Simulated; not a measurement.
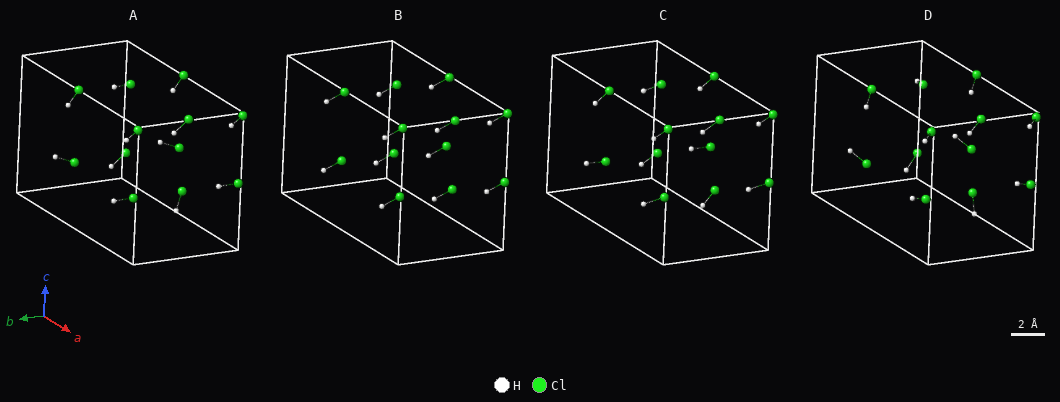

Molecular dynamics of a 16-atom cell of HCl (set up in Imm2), 28 fs long. 4 frames in shuffled order; frame B is the first. A ball-and-stick model of the simulation cell, seen from a free direction. Atoms are followed out of the cell.

Method: DFT PBEsol, scalar-relativistic, plane waves, PAW. Set-up: plane-wave cutoff 420 eV; k-point mesh 2 × 2 × 2; Fermi-Dirac smearing 0.103 eV; volume 1.04 times that of the reference crystal; constant energy (NVE); velocities drawn for 1200 K; time step 0.25 fs.

**Put the frames in order of time.**

B, C, A, D, at 0 fs, 9.5 fs, 18.5 fs, 28 fs; the root-mean-square distance from the start grows as 0.00, 0.29, 0.57, 0.85 Å. In the second half of the run the atoms are, in the root-mean-square, this far from where they began (common drift taken out): H 0.89 Å, Cl 0.27 Å. The heavy atoms stay within a fraction of a molecule's size of their starting places, while the hydrogen atoms travel further, as molecules turn; so short a run doesn't tell a liquid from a solid.

The run took 70 s on 4 threads of Intel(R) Xeon(R) 6975P-C (Granite Rapids), with other jobs on the host, peak memory 0.8 GiB.
